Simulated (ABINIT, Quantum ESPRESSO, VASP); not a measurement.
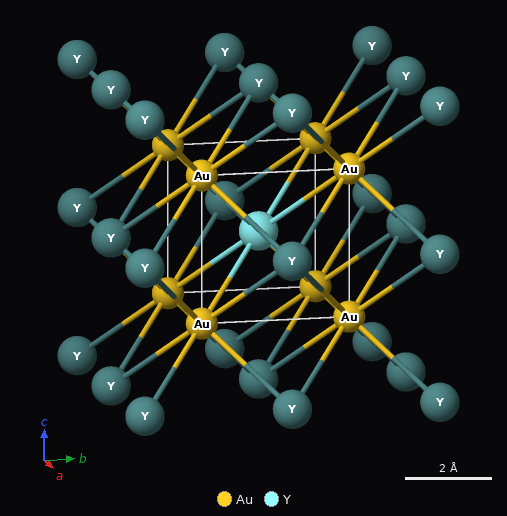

YAu, caesium chloride (CsCl, B2) type, space group Pm-3m (No. 221), a = 3.559 Å, b = 3.559 Å, c = 3.559 Å, α = 90.00°, β = 90.00°, γ = 90.00° (22.54 Å³/atom). Ball-and-stick representation of a periodic structure, projected slightly off an axis. The frame is the conventional unit cell; atoms at its boundary are shown with their periodic copies. Periodic images bonded to atoms of the box are shown as well, in fainter colours. The cell is a structure as deposited in the Crystallography Open Database.

The cell was scaled uniformly, at fixed shape and fractional positions, in three programs or potential sets. Alike in all runs: functional PBE; k mesh 8 × 8 × 8 on the run's cell of 2 atoms; occupations fermi-dirac, width 0.05 eV; no spin polarisation; no spin-orbit coupling.

Energies from Quantum ESPRESSO (SSSP 1.3 efficiency):

```tsv
volume (Å³/atom)	E − E(lowest point) (meV/atom)
21.188	63.25
21.638	38.05
22.089	19.78
22.540	7.76
22.991	1.35
23.442	0.00
23.892	3.20
```

> What equilibrium volume and bulk modulus do these points give?

V0 = 23.34 Å³/atom (a0 = 3.601 Å), B0 = 85.7 GPa and B0′ = 4.4. V0 lies 3.6 % above the volume of the cell as given.

The same fit in all programs:

| program | V0 (Å³/atom) | a0 (Å) | B0 (GPa) | B0′ |
| --- | --- | --- | --- | --- |
| Quantum ESPRESSO (SSSP 1.3 efficiency) | 23.34 | 3.601 | 85.7 | 4.4 |
| ABINIT (JTH PAW PBE v2.0) | 23.36 | 3.602 | 85.0 | 4.5 |
| VASP (PBE potentials, release 64 Au, Y_sv) | ? | ? | ? | ? |

> What does VASP (PBE potentials, release 64 Au, Y_sv) give?

V0 = 23.36 Å³/atom, a0 = 3.602 Å, B0 = 85.0 GPa and B0′ = 4.4. The other rows span 23.34 to 23.36 Å³/atom and 85.0 to 85.7 GPa.

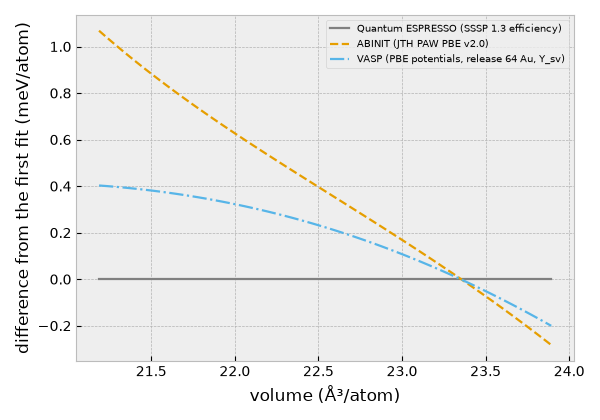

Each fitted curve, counted from its own minimum, less that of Quantum ESPRESSO (SSSP 1.3 efficiency). With one functional throughout, the spread comes from potentials, basis sets and numerical settings; B0′ is uncertain by a few tenths over so narrow a range.

Wall time of the runs with 2 atoms in the input: PBE equation of state in Quantum ESPRESSO, 3.8 min on one thread of Arm Neoverse V1. The hosts were shared with other jobs. Quantum ESPRESSO was version 7.5.
